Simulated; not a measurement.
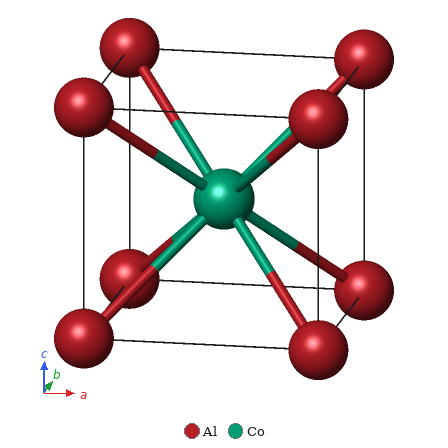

System: AlCo, space group Pm-3m (No. 221). The picture shows the cell.

Starting cell:
```xyz
2
Lattice="2.8226 0.0000 0.0000 0.0000 2.8226 0.0000 0.0000 0.0000 2.8226" Properties=species:S:1:pos:R:3 pbc="T T T"
Al    0.0000    0.0000    0.0000
Co    1.4113    1.4113    1.4113
```

Calculation: all atoms of one element of a crystal moved along a line, all else fixed, by plane-wave density functional theory with PAW datasets, free energies less that of the undisturbed cell; scalar-relativistic. Level: PBEsol, no spin polarisation.

- wave cutoff: 420 eV
- k mesh: 22×22×22
- occupations: Gaussian
- smearing width: 0.15 eV
- k shift: (0, 0, 0) (mesh steps)
- start: relaxed
- moved element: Al
- direction: (0.7071, −0.7071, 0) (Cartesian unit vector)

The points at displacement −0.075, −0.025, 0.05 and 0.1 follow from computed ones by symmetry.

What does the calculation give for the energy change against displacement? The displacement takes the values −0.1000, −0.0750, −0.0500, −0.0250, 0.0000, 0.0250, 0.0375, 0.0500, 0.0625, 0.0750, 0.0875, 0.1000 Å.

The energy rises on both sides of the starting structure, which is therefore the lowest of these points. The energy change is 0.0396 eV/cell at displacement −0.1000 Å and 0.0396 eV/cell at 0.1000 Å; the lowest computed point is at displacement 0.0000 Å (0.0000 eV/cell). The harmonic force constant k (E = k x²/2 near the start) is 7.86 eV/Å².

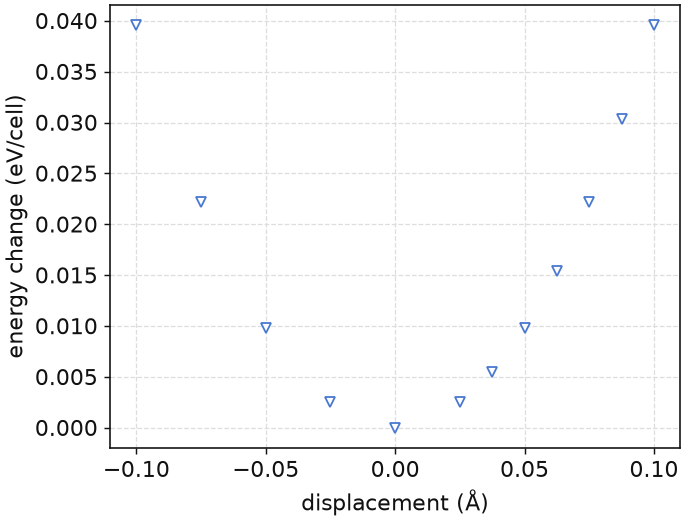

Caveats: no spin polarisation, a magnetic state may lie lower.

Run times: 8 of the runs behind this (PBEsol single point; inputs of 2 atoms) took 2.8 to 28 s of wall time each (median 19 s), on one thread of Intel Xeon 6975P-C (Granite Rapids). Launch command: `dft run input.yaml --threads 1 --pin off --max-ram 2560MiB --backend cpu --events-out ev --progress --plain --runs-dir out`. The hosts were shared, so the times are rough. The program was a development build.
